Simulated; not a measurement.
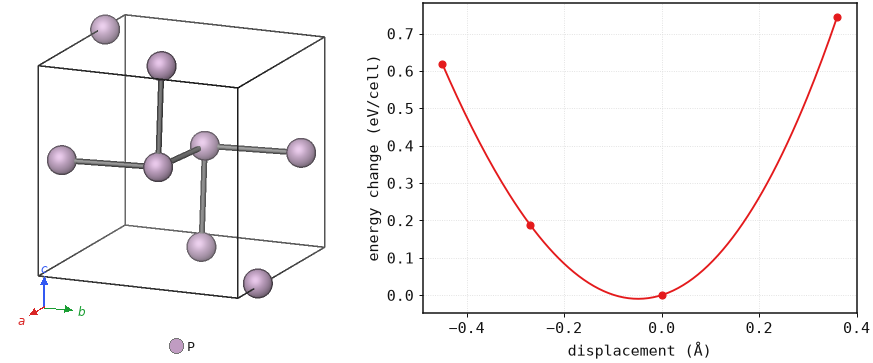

Plotted: energy change against displacement for P, space group Imma (No. 74). The cell is drawn beside the plot.

Structure:
```yaml
crystal:
  lattice:
    - [0.00000, -4.79315, 0.00000]
    - [-3.39127, 0.00000, 3.39234]
    - [-3.39127, 0.00000, -3.39234]
  atoms:
    - { symbol: P, position: [0.75000, 0.00869, 0.49131] }
    - { symbol: P, position: [0.25000, 0.50869, 0.49131] }
    - { symbol: P, position: [0.75000, 0.50869, 0.99131] }
    - { symbol: P, position: [0.25000, 0.00869, 0.99131] }
    - { symbol: P, position: [0.75000, 0.99131, 0.00869] }
    - { symbol: P, position: [0.25000, 0.49131, 0.00869] }
    - { symbol: P, position: [0.75000, 0.49131, 0.50869] }
    - { symbol: P, position: [0.25000, 0.99131, 0.50869] }
```

How it was computed, with an electronic-structure code: one atom of a crystal moved along a line, all else fixed, by plane-wave density functional theory with PAW datasets, free energies less that of the undisturbed cell, pressure positive in compression; scalar-relativistic. Level: PBEsol with D3(BJ), no spin polarisation.

wave cutoff 420 eV; k mesh 12×12×12; occupations Gaussian; smearing width 0.15 eV; k shift (0, 0, 0) (mesh steps); start relaxed; moved atom 1; direction (0.732, 0, 0.6813) (Cartesian unit vector).

From this curve and the settings, what does the calculation give for the force along the direction (sum over moved atoms) and pressure at the same points?

The force along the direction (sum over moved atoms) falls from 3.77 eV/Å at displacement −0.45 Å to −5.63 eV/Å at 0.36 Å, and changes sign near 0.00 Å. The pressure goes from 3.334 GPa at displacement −0.45 Å to 4.484 GPa at 0.36 Å, not monotonically, with a low of −0.030 GPa at 0.00 Å.

| displacement (Å) | force along the direction (sum over moved atoms) (eV/Å) | pressure (GPa) |
| --- | --- | --- |
| −0.45 | 3.77 | 3.334 |
| −0.27 | 1.43 | 0.724 |
| 0.00 | 0.03 | −0.030 |
| 0.36 | −5.63 | 4.484 |

Cost: 4 of the runs behind this (PBEsol+D3(BJ) single point; inputs of 8 atoms) needed 32 to 90 s of wall time each, on one thread of Intel Xeon 6975P-C (Granite Rapids). Launch command: `dft run input.yaml --threads 1 --pin off --max-ram 2560MiB --backend cpu --events-out ev --progress --plain --runs-dir out`. The hosts were shared with other jobs. The program was a development build.
